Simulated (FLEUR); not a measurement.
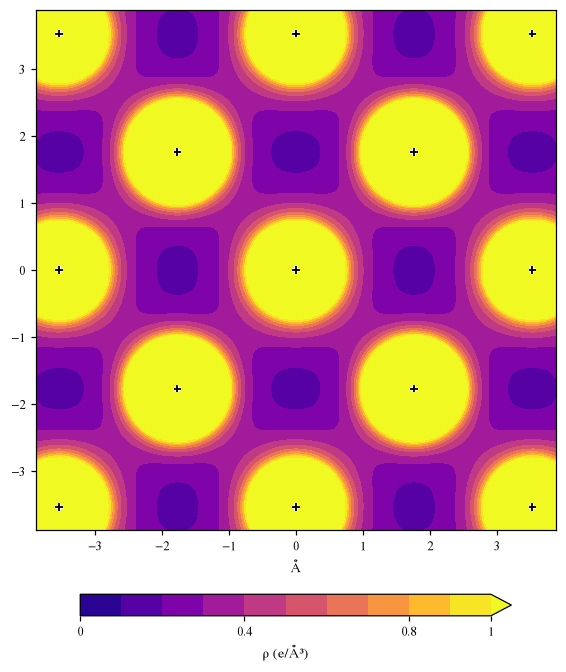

The electron density on a plane through atoms (crosses mark nuclei in the plane).

Level of theory: Kohn-Sham DFT of a periodic cell, LDA, all-electron in FLEUR.

Candidates:
A. Ni3Ge, a = 3.53 Å, b = 3.53 Å, c = 3.53 Å, α = 90.00°, β = 90.00°, γ = 90.00°. Space group Pm-3m; a cell that goes back to a database of computed crystals (as listed there, or changed since), not necessarily the ambient phase; spin-polarised.
B. Si, a = 3.83 Å, b = 3.83 Å, c = 6.33 Å, α = 90.00°, β = 90.00°, γ = 120.00°. Space group P6₃/mmc; a cell that goes back to a database of computed crystals (as listed there, or changed since), not necessarily the ambient phase.
C. Ge, a = 2.98 Å, b = 5.19 Å, c = 4.73 Å, α = 90.00°, β = 90.00°, γ = 90.00°. Space group Cmcm; a cell that goes back to a database of computed crystals (as listed there, or changed since), not necessarily the ambient phase.

Question: Which system is this?

Answer: Candidate A: Ni3Ge on the (001) plane of the conventional cell, which holds Ge and Ni. Ni–Ge (2.50 Å): the density is about 0.36 e/Å³ at the midpoint.

Timing: 3 timed runs behind this (LDA band structure; inputs of 2 to 4 atoms) needed 73 s to 6.4 min of wall time each, on 1 to 4 threads or MPI ranks of various Arm Neoverse and Intel Xeon processors. Launch command of the longest: `inpgen -f crystal.txt -profile fastHighL; fleur_MPI; fleur_MPI (bands)`. The hosts were shared, so the times are rough.
